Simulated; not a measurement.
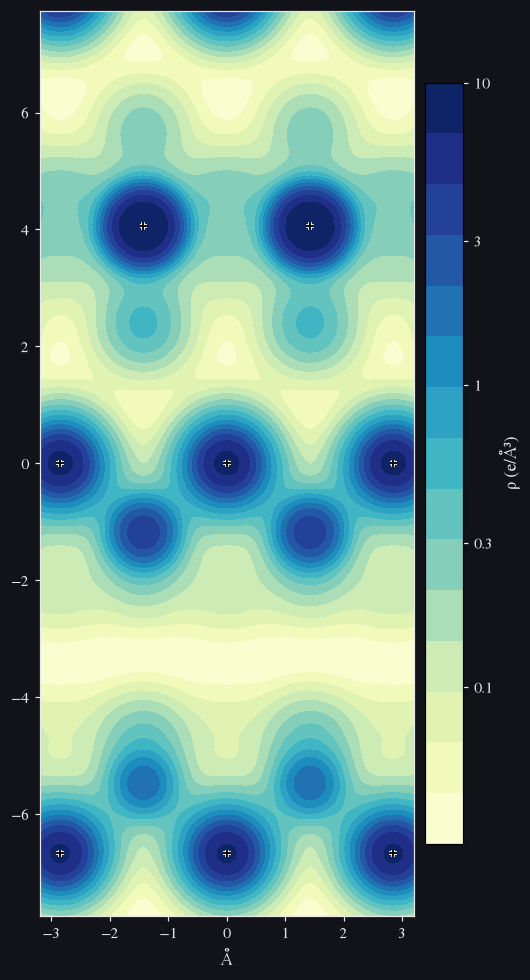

The valence pseudo-density on a plane through atoms (crosses mark nuclei in the plane).

These are results of Kohn-Sham DFT of a periodic cell, PBE, built-in PAW, not measurements.

Candidates:
A. NiCl2, a = 3.52 Å, b = 3.52 Å, c = 17.22 Å, α = 90.00°, β = 90.00°, γ = 120.00°. Space group R-3m; not relaxed (largest force 1.1 eV/Å); computed pressure about −4 GPa in this cell; spin-polarised.
B. TiO2, a = 14.18 Å, b = 2.85 Å, c = 4.71 Å, α = 90.00°, β = 91.96°, γ = 90.00°. Space group C2/m; a cell that goes back to a database of computed crystals (as listed there, or changed since), not necessarily the ambient phase; computed pressure about 13 GPa in this cell.
C. Ge, a = 4.09 Å, b = 4.09 Å, c = 3.33 Å, α = 90.00°, β = 90.00°, γ = 120.00°. Space group P-3m1; a generated structure, not necessarily the stable one.

Which candidate gave the map?

Candidate B: TiO2 on the (101̄) plane of the conventional cell, which holds Ti and O. Ti–Ti (2.85 Å): ρ at the midpoint is about 0.25 e/Å³.

Wall time of the runs: PBE single point (2 runs, 2 to 3 atoms), 2.3 to 13 s each on 1 to 2 threads; PBE relaxation (9 atoms), 38 s on 4 threads. They ran on Arm Neoverse V1 or Intel Xeon at 2.3 GHz. This isn't a like-for-like benchmark. The hosts were shared, and the program was a development build.
